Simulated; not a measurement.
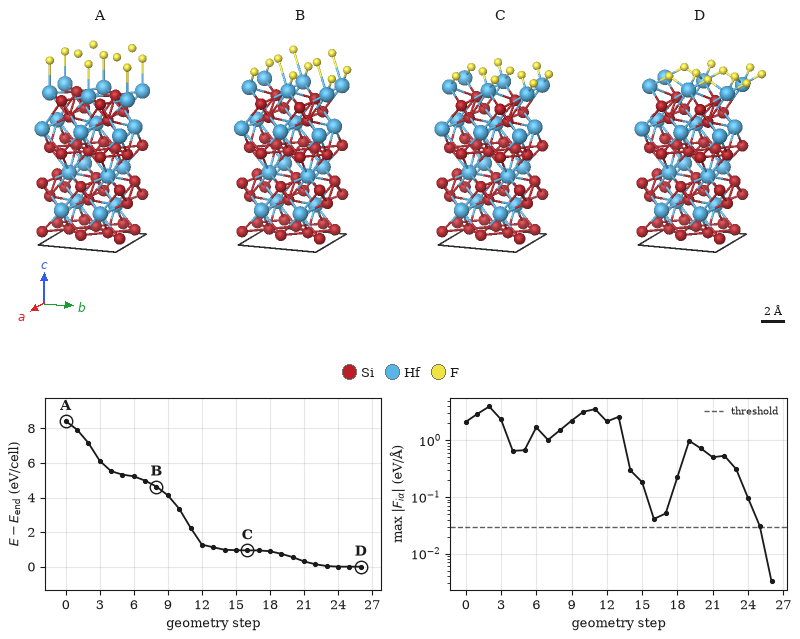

Frames of a constrained relaxation of a slab of composition Hf₂Si₄F (cut from the Cmcm phase), marked on the history of the run. Style: ball-and-stick. Shown: the 2 × 2 repeat of the cell, outlined in the plane, without the vacuum, slightly off an axis.

Case: F2 put at a top Hf site. The slab is the (0 1 0) face of HfSi2 with F2 on it. 6 atoms are held fixed.

These are results of an electronic-structure code, DFT PBEsol, scalar-relativistic, plane waves, PAW, not measurements. Set-up: plane-wave cutoff 420 eV; k-point mesh 8 × 8 × 1; occupations gaussian; smearing width 0.1 eV; no spin polarisation; dipole correction; atoms relaxed in a fixed cell; force threshold 0.03 eV/Å; at most 70 steps.

What happens along the run?

An F atom moves most: 2.67 Å at 43° to the normal (−c side). By element the largest moves are F 2.67 Å, Hf 0.59 Å, Si 0.48 Å. The lattice vectors keep their values. Near-neighbour distances that change, for instance: F–Hf 5.020 → 2.138 Å, F–Hf 4.674 → 2.128 Å, F–Hf 3.861 → 2.139 Å, F–F 1.415 → 2.576 Å. New bonds form, among them: F–Hf (3.86 → 2.14 Å), F–Hf (4.67 → 2.13 Å), F–Hf (5.02 → 2.14 Å). Among the angles between lasting bonds that change: Si–Hf–Si 173.4° → 129.4°, Si–Hf–Si 115.7° → 90.1°, Si–Hf–Si 84.6° → 67.6°. Over 26 geometry steps the energy falls by 8.424 eV per cell of the calculation. Largest force component: 2.1 eV/Å at the start, 0.0033 eV/Å at the end. From step 0 to 8: an F atom moves most (1.20 Å), energy −3.791 eV per cell of the calculation. From step 8 to 16: an F atom moves most (1.20 Å), energy −3.689 eV per cell of the calculation. From step 16 to 26: an F atom moves most (1.32 Å), energy −0.943 eV per cell of the calculation.

```csv
step,"E − E(0), meV/atom","largest force component, eV/Å"
0,0.00,2.1174
1,-35.46,2.9346
2,-90.38,3.9580
3,-164.34,2.3413
4,-207.04,0.6513
5,-221.45,0.6692
6,-228.38,1.6963
7,-246.20,1.0175
8,-270.82,1.5029
9,-306.75,2.2255
10,-362.09,3.1895
11,-440.38,3.5575
12,-510.50,2.1503
13,-521.49,2.5989
14,-531.91,0.2955
15,-533.75,0.1824
16,-534.34,0.0409
17,-534.51,0.0511
18,-537.99,0.2251
19,-548.57,0.9788
20,-562.34,0.7193
21,-579.83,0.5027
22,-591.70,0.5339
23,-599.07,0.3094
24,-601.58,0.0964
25,-601.68,0.0308
26,-601.70,0.0033
```

Limits of the set-up: the periodic images lie only 3.6 Å apart, so the values are limited by the cell's size.

Time and hardware: the PBEsol relaxation behind this (14 atoms in its input) needed 8.6 min on 4 threads of AMD EPYC 9R45 (Zen 5), with a peak memory of 1.7 GiB. The command was `dft run input.yaml --threads 4 --pin off --max-ram 10240MiB --backend cpu --events-out ev --progress --plain --runs-dir out`. The host was shared with other jobs. The program was a development build.
